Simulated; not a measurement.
## Single-point calculation of Sn$_{16}$PO$_{31}$ (charge −1) (part 2 of 3)

Continued. System: Sn$_{16}$PO$_{31}$ (defect cell, 48 atoms in the cell, total charge −1). Method: DFT PBE, scalar-relativistic, plane waves, PAW, spin-polarised; cutoff 420 eV, 1×2×2 k-mesh, Gaussian smearing of 0.05 eV, collinear spins. The structure derives from a Materials Project entry.

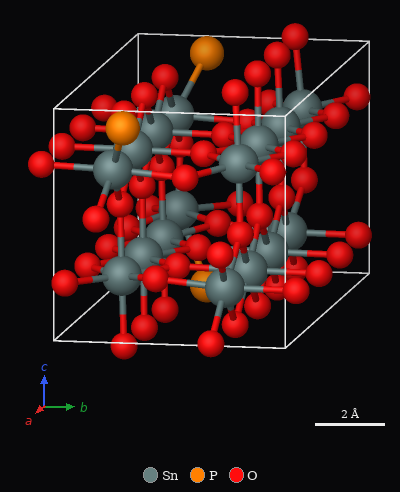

The structure as given in the input (ball-and-stick view of the cell of the calculation, seen slightly off an axis; bonded neighbours outside the cell are drawn too). An atom can appear more than once, as a periodic image.

### Output, continued
```
E sigma→0 (E₀):  -114717.885103 eV
Entropy (-TS):   -0.000561 eV (-0.012 meV/atom)
Fermi energy:    10.884792 eV
--- Per-component energies (eV) ---
  E_band       = -1130.503517
  E_kinetic    = 8554.659031
  E_local      = -23661.775722  (includes V_loc(G=0)·N_el)
  E_nonlocal   = 1058.376988
  E_hartree    = 12236.804757
  E_xc         = -8436.200491
  E_vxc        = -4488.170808  (∫ρ·V_xc dr)
  E_paw        = -71827.218995  (= ΣΔE_a)
  E_vpaw       = -7067.278088  (= ΣTr[D̂ρ^β])
  E_aug_tail   = 0.076245  (compensation charges beyond the density's cutoff)
  E_ewald      = -32642.606633
  E_smearing   = -0.000561  (= −TS)
  E_closure    = 0.000000  (closes the sum)
  E_deformation_potential = -17.105854  (in the stress; not in F)
  Σ components = -114717.885384   (vs F -114717.885384, Δ=0.00e0)
--- Forces (eV/Å), atoms counted from 1 ---
  atom   1  Sn     0.44575334     0.00014128    -0.18599103
  atom   2  Sn    -0.80164955     0.01826782     0.44418616
  atom   3  Sn    -0.23509896    -0.00071846    -0.01619067
  atom   4  Sn     0.25754900     0.01381644     0.02075324
  atom   5  Sn     0.80989687     0.03364026     0.43875699
  atom   6  Sn    -0.44501262     0.00263802    -0.18145419
  atom   7  Sn    -0.26246831     0.01346785     0.02396571
  atom   8  Sn     0.23358779    -0.00044584    -0.01104512
  atom   9  Sn     0.00192151     0.06883886    -0.50336852
  atom  10  Sn    -0.00149507     0.00671072    -0.01109834
  atom  11  Sn    -0.50979188    -0.02909749    -0.01310293
  atom  12  Sn     0.50865015    -0.02777253    -0.01235901
  atom  13  Sn    -0.48576726    -0.00985337    -0.00802903
  atom  14  Sn     0.48583081    -0.01138315    -0.01161235
  atom  15  Sn     0.00117338    -0.21030173     0.40225724
  atom  16  Sn    -0.00116396    -0.02107125     0.01222778
  atom  17  P      0.00365535    -0.20249477    -0.25515917
  atom  18  O      0.21065800     0.00506779    -0.02598711
  atom  19  O     -0.00035520    -0.00144850     0.04711089
  atom  20  O     -0.21210454     0.00543337    -0.02633176
  atom  21  O      0.32094050     0.09335034     0.12326681
  atom  22  O     -0.12249427     0.03474554     0.00035784
  atom  23  O     -0.30716436    -0.19802685    -0.12374654
  atom  24  O      0.11294448     0.03500021    -0.00924185
  atom  25  O      0.00148341    -0.01455274     0.11897326
  atom  26  O      0.33921230    -0.01267031     0.05559160
  atom  27  O      0.00073326     0.00519053     0.03728834
  atom  28  O     -0.33976601    -0.01322746     0.05575530
  atom  29  O      0.37094557    -0.13611714     0.12280280
  atom  30  O     -0.12140524    -0.03970514     0.01012843
  atom  31  O     -0.30808016     0.13101953    -0.12191404
  atom  32  O      0.12823990    -0.03012082     0.00001114
  atom  33  O     -0.32366677     0.09639697     0.12486126
  atom  34  O      0.12418114     0.03426967    -0.00028564
  atom  35  O      0.31020297    -0.18897601    -0.12511967
  atom  36  O     -0.11221169     0.03537342    -0.00964049
  atom  37  O     -0.37177787    -0.13627176     0.12193026
  atom  38  O      0.12116664    -0.04033836     0.00945668
  atom  39  O      0.30456886     0.13422487    -0.12170725
  atom  40  O     -0.12847824    -0.03062241    -0.00067500
  atom  41  O     -0.00074576     0.66285093     0.21638143
  atom  42  O      0.23289347    -0.02029323    -0.04889748
  atom  43  O     -0.00021455    -0.00205446    -0.03615057
  atom  44  O     -0.22952015    -0.02186882    -0.04520622
  atom  45  O     -0.00623099    -0.05077427    -0.40758881
  atom  46  O      0.20249609     0.01342781    -0.01637584
  atom  47  O      0.00019975    -0.00639228    -0.04052594
  atom  48  O     -0.20222109     0.01272846    -0.01727378
  max |Σ_I F_I| component: 1.52e-5 eV/Å
--- Band table (eV; the first three rows and the last of 8) ---
  k-point 0 ↑: bands = ["-12.1664", "-12.0270", "-11.9388", "-11.9241", "-11.9238", "-11.8981", "-11.8976", "-11.8915", "-11.8059", "-11.7076", "-11.6794", "-11.6701", "-11.6468", "-11.6227", "-11.6055", "-11.5856", "-11.5668", "-11.5541", "-11.5400", "-11.5311", "-11.4901", "-11.4883", "-11.4589", "-11.4333", "-11.3715", "-11.3077", "-11.2858", "-11.2691", "-11.2490", "-11.2339", "-11.2266", "-11.2181", "-11.2177", "-11.2144", "-11.2040", "-11.1842", "-11.1827", "-11.1761", "-11.1741", "-11.1690",
      "-11.1631", "-11.1605", "-11.1495", "-11.1458", "-11.1435", "-11.1426", "-11.1404", "-11.1395", "-11.1242", "-11.1210", "-11.1191", "-11.1066", "-11.0883", "-11.0838", "-11.0825", "-11.0769", "-11.0679", "-11.0672", "-11.0573", "-11.0545", "-11.0461", "-11.0329", "-11.0313", "-11.0270", "-11.0267", "-11.0142", "-11.0097", "-10.9967", "-10.9895", "-10.9825", "-10.9729", "-10.8993", "-10.8669", "-10.8423", "-10.8335", "-10.8191", "-10.8154", "-10.7969", "-10.7885", "-10.7686",
      "-9.8149", "-9.4148", "-9.2558", "-8.2985", "-8.2488", "-8.2128", "-8.2021", "-8.1504", "-8.1431", "-8.1121", "-8.1093", "-8.0791", "-8.0688", "-7.9897", "-7.8873", "-7.8048", "-7.7969", "-7.4930", "-7.4574", "-7.4459", "-7.3824", "-7.3307", "-7.3170", "-7.1975", "-7.0496", "-6.9536", "-6.8963", "-6.8043", "-6.7706", "-6.6506", "-6.5092", "-0.2456", "0.8119", "0.9503", "1.1189", "1.1707", "1.2522", "1.8981", "1.8988", "2.1620",
      "2.1927", "2.2406", "2.3539", "3.3601", "3.5806", "4.0623", "4.0944", "4.3744", "4.3964", "4.7298", "4.7768", "4.8089", "4.8188", "4.8664", "5.0335", "5.0673", "5.0721", "5.1266", "5.1476", "5.1936", "5.2184", "5.2490", "5.2847", "5.3549", "5.4287", "5.4589", "5.5375", "5.6716", "5.7295", "5.7936", "5.8558", "5.8865", "5.9243", "5.9350", "6.0495", "6.0650", "6.1343", "6.1685", "6.1803", "6.2215",
      "6.2836", "6.2937", "6.3159", "6.3211", "6.3435", "6.3612", "6.3816", "6.4496", "6.5338", "6.5537", "6.7195", "6.7781", "6.8605", "6.9942", "6.9988", "7.0931", "7.2596", "7.3704", "7.6006", "7.6181", "7.6266", "7.7055", "7.7304", "7.7524", "7.8532", "7.8783", "7.9073", "7.9178", "7.9539", "7.9699", "7.9959", "8.0112", "8.0140", "8.0390", "8.0399", "8.0597", "8.1098", "8.1258", "8.1683", "8.1870",
      "8.2396", "8.3328", "8.3473", "8.4293", "8.7869", "9.3683", "9.4098", "9.7884", "10.5918", "12.2866", "12.3317", "13.2315", "13.2801", "13.2836", "13.3489", "13.5546", "13.5721", "13.5874", "13.6458", "14.2689", "14.5032", "14.5714", "14.9161", "15.1123", "15.2984", "15.3230", "15.9666", "16.0869", "16.5894", "16.6308", "16.8254", "16.8598", "17.0606", "17.1357", "17.1974", "17.2901", "17.3897", "17.4685", "17.5104", "17.9287",
      "18.1258", "18.2952", "18.4765", "18.5901", "18.6144", "18.8146", "18.8179", "18.9934", "19.0279", "19.1008", "19.1104", "19.2471", "19.2609", "19.3018", "19.3327", "19.3658", "19.4230"]
  k-point 1 ↑: bands = ["-12.1875", "-12.0835", "-12.0200", "-12.0189", "-11.9244", "-11.9194", "-11.8989", "-11.8438", "-11.8062", "-11.7268", "-11.7095", "-11.6936", "-11.6799", "-11.6705", "-11.6083", "-11.5857", "-11.5775", "-11.5404", "-11.4865", "-11.4574", "-11.4339", "-11.3479", "-11.3469", "-11.3379", "-11.3077", "-11.2946", "-11.2851", "-11.2785", "-11.2658", "-11.2230", "-11.2180", "-11.2132", "-11.2031", "-11.2022", "-11.1989", "-11.1907", "-11.1892", "-11.1744", "-11.1696", "-11.1641",
      "-11.1613", "-11.1567", "-11.1473", "-11.1456", "-11.1447", "-11.1427", "-11.1404", "-11.1374", "-11.1247", "-11.1234", "-11.1096", "-11.0892", "-11.0844", "-11.0804", "-11.0781", "-11.0764", "-11.0686", "-11.0671", "-11.0610", "-11.0526", "-11.0393", "-11.0336", "-11.0276", "-11.0235", "-11.0175", "-11.0148", "-11.0142", "-10.9943", "-10.9846", "-10.9821", "-10.9762", "-10.8963", "-10.8676", "-10.8432", "-10.8334", "-10.8193", "-10.8123", "-10.7999", "-10.7886", "-10.7658",
      "-9.4487", "-9.3876", "-9.0946", "-9.0265", "-8.9900", "-8.8234", "-8.4099", "-8.3011", "-8.1894", "-8.1261", "-8.0880", "-8.0583", "-8.0546", "-8.0381", "-7.9030", "-7.8917", "-7.7731", "-7.4320", "-7.3741", "-7.3105", "-7.2785", "-7.2122", "-6.9464", "-6.8921", "-6.8108", "-6.7507", "-6.7461", "-6.7176", "-6.6570", "-6.6515", "-6.5900", "-0.3789", "1.3930", "1.4731", "1.5533", "1.6083", "1.6944", "1.7713", "1.8905", "2.0172",
      "2.1056", "2.4928", "2.9545", "3.0608", "3.0885", "3.1987", "3.7935", "3.8730", "3.9145", "3.9744", "4.1969", "4.3175", "4.3255", "4.4082", "4.4176", "4.4636", "4.5180", "4.7564", "5.0002", "5.0476", "5.3420", "5.3625", "5.3943", "5.4118", "5.4631", "5.5062", "5.5153", "5.5329", "5.5702", "5.6315", "5.6408", "5.7160", "5.7664", "5.9057", "6.0111", "6.0267", "6.1686", "6.2183", "6.2685", "6.2913",
      "6.3799", "6.4277", "6.4679", "6.4814", "6.5162", "6.6509", "6.8037", "6.9051", "7.1142", "7.1713", "7.1943", "7.2102", "7.2982", "7.3304", "7.5341", "7.5619", "7.5764", "7.6090", "7.6112", "7.6285", "7.6395", "7.6533", "7.6894", "7.6961", "7.7311", "7.7585", "7.7671", "7.7851", "7.8106", "7.8285", "7.8476", "7.9197", "7.9264", "7.9360", "7.9687", "8.0339", "8.0551", "8.0883", "8.1167", "8.3061",
      "8.3554", "8.3853", "8.3968", "8.4658", "8.4747", "9.3817", "9.4051", "10.5071", "11.8356", "12.0053", "12.8813", "12.9866", "13.1460", "13.1654", "13.8006", "13.9341", "13.9565", "14.0992", "14.4461", "14.5358", "14.5364", "14.5562", "14.6594", "14.6665", "15.2517", "15.4312", "15.6692", "15.7295", "16.4344", "16.5770", "16.7887", "16.8474", "16.9074", "16.9470", "17.1946", "17.2237", "17.2912", "17.2935", "17.4043", "17.5181",
      "17.5377", "17.9780", "18.4672", "18.4706", "18.6573", "18.6599", "18.8089", "18.9087", "18.9945", "19.0162", "19.2500", "19.2529", "19.3199", "19.3895", "19.4767", "19.5218", "19.6242"]
```

Cost: a run of the calculation behind this (48 atoms in its input) took 3.7 min of wall time on 4 threads of Intel Xeon Platinum 8259CL (Skylake/Cascade Lake), with a peak memory of 3.2 GiB. The command was `dft run input.yaml --threads 4 --pin off --max-ram 10240MiB --backend cpu --events-out ev --progress --plain --runs-dir out`. The host was shared, and the program was a development build.
